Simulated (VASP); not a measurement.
# What a change does: geometry relaxation on TiPbO$_{3}$

System: TiPbO$_{3}$ (5 atoms in the cell).
Method of run 1: Kohn-Sham DFT of a periodic cell, PW91, VASP PAW PBE potentials, recommended, no spin polarisation (VASP 6.6.1).

The structure derives from a Materials Project entry. 

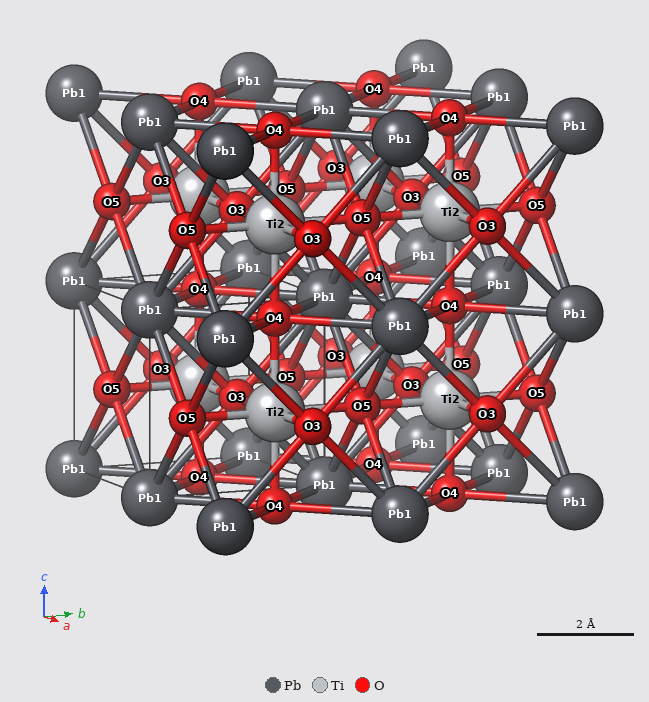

Figure 1. The input geometry (ball-and-stick view of the cell of the calculation, repeated 2 × 2 × 2, seen slightly off an axis; atoms are numbered from 1 in the order of the input).

**INCAR, run 1**
```
ALGO = Normal
EDIFF = 1E-6
EDIFFG = -0.02
ENCUT = 600
GGA = 91
IBRION = 2
ISIF = 3
ISMEAR = -1
LASPH = True
LCHARG = False
LREAL = False
LWAVE = False
NELM = 100
NSW = 40
PREC = Accurate
SIGMA = 0.05
```

**KPOINTS, run 1**
```
k-points
0
Gamma
  7 7 7
```

**POSCAR, run 1**
```
TiPbO3
1.0
    3.9690490000      0.0000000000      0.0000000000
    0.0000000000      3.9690490000      0.0000000000
    0.0000000000      0.0000000000      3.9690490000
Pb Ti O
1 1 3
Direct
    0.0000000000      0.0000000000      0.0000000000
    0.5000000000      0.5000000000      0.5000000000
    0.0000000000      0.5000000000      0.5000000000
    0.5000000000      0.5000000000      0.0000000000
    0.5000000000      0.0000000000      0.5000000000
```

Command:
```bash
cat potpaw_PBE.64/Pb_d/POTCAR potpaw_PBE.64/Ti_sv/POTCAR potpaw_PBE.64/O/POTCAR > POTCAR
mpirun -np 1 vasp_std > vasp.out
```

Hardware: 1 thread of Intel Xeon @ 2.50GHz (Skylake/Cascade Lake), 144 GiB of memory available, shared host.

**OSZICAR and lines of OUTCAR (run 1)**
```
N       E                     dE             d eps       ncg     rms          rms(c)
DAV:   1     0.620598807592E+03    0.62060E+03   -0.24825E+04  1040   0.230E+03
DAV:   2     0.632914811776E+02   -0.55731E+03   -0.54558E+03  1064   0.598E+02
DAV:   3    -0.427172004794E+02   -0.10601E+03   -0.10286E+03  1602   0.233E+02
DAV:   4    -0.488020244422E+02   -0.60848E+01   -0.60759E+01  1528   0.512E+01
DAV:   5    -0.490631686975E+02   -0.26114E+00   -0.26100E+00  1568   0.937E+00    0.232E+01
DAV:   6    -0.383431686673E+02    0.10720E+02   -0.79225E+01  1546   0.754E+01    0.999E+00
DAV:   7    -0.382008156514E+02    0.14235E+00   -0.19138E+01  1362   0.303E+01    0.649E+00
[...]
       N       E                     dE             d eps       ncg     rms          rms(c)
DAV:   1    -0.379740288784E+02   -0.29817E-02   -0.87947E-02  1086   0.411E+00    0.393E-01
DAV:   2    -0.379716404886E+02    0.23884E-02   -0.81789E-03  1220   0.114E+00    0.143E-01
DAV:   3    -0.379713124144E+02    0.32807E-03   -0.29115E-03  1380   0.512E-01    0.497E-02
DAV:   4    -0.379712820425E+02    0.30372E-04   -0.38386E-04  1476   0.140E-01    0.226E-02
DAV:   5    -0.379712903504E+02   -0.83079E-05   -0.70578E-05  1714   0.698E-02    0.148E-02
DAV:   6    -0.379712968252E+02   -0.64748E-05   -0.20058E-05  1358   0.316E-02    0.127E-02
DAV:   7    -0.379712999605E+02   -0.31353E-05   -0.12264E-05  1522   0.219E-02    0.421E-03
DAV:   8    -0.379712998377E+02    0.12286E-06   -0.10462E-06   734   0.114E-02
   3 F= -.37971300E+02 E0= -.37971300E+02  d E =-.259324E-03
[... from OUTCAR:]
  free energy    TOTEN  =       -37.97129984 eV
  energy without entropy =      -37.97129984  energy(sigma->0) =      -37.97129984
 E-fermi :   6.8113     XC(G=0): -11.5532     alpha+bet :-14.0647
  free  energy   TOTEN  =       -37.9712998377 eV
  energy  without entropy=      -37.9712998354  energy(sigma->0) =      -37.97129984
```

The input of run 2 differs as follows (lines with − go, lines with + come):
```diff
-ALGO = Normal
-EDIFFG = -0.02
-GGA = 91
+NELM = 80
+ALGO = Fast
+GGA = AM
-NELM = 100
-NSW = 40
+NSW = 60
+EDIFFG = -0.01
-k-points
+regular mesh
```

Predict how the results change.

The total energies belong to different methods, so their difference says nothing on which is more stable or more accurate. The gap on the mesh goes from 1.80 to 1.77 eV. The volume per atom goes from 12.47 to 12.09 Å³. The SCF takes 89 iterations over all geometry steps against 32. On the same kind of shared host run 2 took about 3.3 times as long.

**OSZICAR and lines of OUTCAR (run 2)**
```
N       E                     dE             d eps       ncg     rms          rms(c)
DAV:   1     0.615141312467E+03    0.61514E+03   -0.24786E+04  1040   0.230E+03
DAV:   2     0.620230534517E+02   -0.55312E+03   -0.54190E+03  1058   0.597E+02
DAV:   3    -0.422327881571E+02   -0.10426E+03   -0.10085E+03  1602   0.231E+02
DAV:   4    -0.481941891896E+02   -0.59614E+01   -0.59522E+01  1526   0.506E+01
DAV:   5    -0.484515021438E+02   -0.25731E+00   -0.25717E+00  1578   0.934E+00    0.225E+01
RMM:   6    -0.387102266223E+02    0.97413E+01   -0.58824E+01  1372   0.461E+01    0.680E+00
RMM:   7    -0.383543093518E+02    0.35592E+00   -0.44507E+00  1381   0.174E+01    0.493E+00
[...]
RMM:  16    -0.385374911998E+02   -0.67829E-05   -0.80818E-05   889   0.285E-02    0.483E-03
RMM:  17    -0.385374980042E+02   -0.68045E-05   -0.80115E-05   866   0.250E-02    0.644E-03
RMM:  18    -0.385375014990E+02   -0.34948E-05   -0.41774E-05   724   0.205E-02    0.697E-03
RMM:  19    -0.385375050073E+02   -0.35083E-05   -0.42478E-05   852   0.198E-02    0.764E-03
RMM:  20    -0.385375068192E+02   -0.18119E-05   -0.22170E-05   753   0.163E-02    0.817E-03
RMM:  21    -0.385375086943E+02   -0.18750E-05   -0.23055E-05   653   0.141E-02    0.852E-03
RMM:  22    -0.385375096552E+02   -0.96098E-06   -0.12095E-05   605   0.125E-02    0.897E-03
RMM:  23    -0.385375108387E+02   -0.11835E-05   -0.13259E-05   776   0.137E-02    0.108E-02
RMM:  24    -0.385375113221E+02   -0.48337E-06   -0.66127E-06   617   0.113E-02
   3 F= -.38537511E+02 E0= -.38537511E+02  d E =-.397433E-01
[... from OUTCAR:]
  free energy    TOTEN  =       -38.53751132 eV
  energy without entropy =      -38.53751132  energy(sigma->0) =      -38.53751132
 E-fermi :   7.1687     XC(G=0): -11.8263     alpha+bet :-14.5099
  free  energy   TOTEN  =       -38.5375113221 eV
  energy  without entropy=      -38.5375113192  energy(sigma->0) =      -38.53751132
```

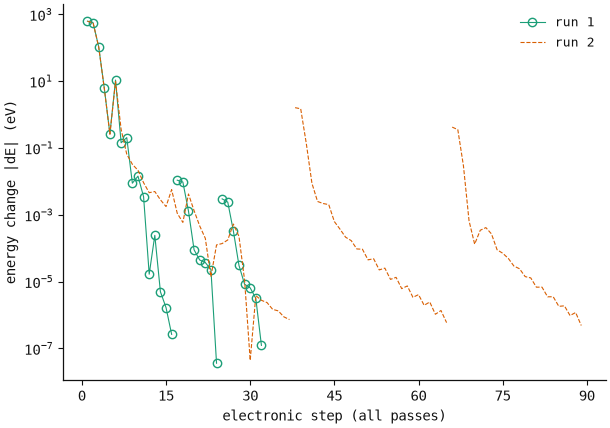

Figure 2. Convergence of the two runs: energy change |dE| against the electronic step. A break in a curve parts two SCF passes. Run 1 takes 32 steps in all, and run 2 takes 89.

**The two runs side by side**

| quantity | run 1 | run 2 |
| --- | --- | --- |
| outcome | converged | converged |
| free energy per atom (eV) | −7.5943 | −7.7075 |
| gap on the mesh (eV) | 1.80 | 1.77 |
| pressure (GPa) | −0.01 | 0.01 |
| volume per atom (Å³) | 12.47 | 12.09 |
| largest force (eV/Å) | 0.000 | 0.000 |
| SCF iterations | 32 | 89 |
| irreducible k-points | 20 | 20 |

For both runs: Spin–orbit coupling is left out, which matters for Pb.

Timing: of two timed runs behind this (inputs of 5 atoms), the shorter took 77 s of wall time and the longer 4.2 min, on one MPI rank of Intel Xeon Platinum 8259CL (Skylake/Cascade Lake). Among them: PW91 cell relaxation, 77 s. The machines were shared with other jobs, which can slow a run.
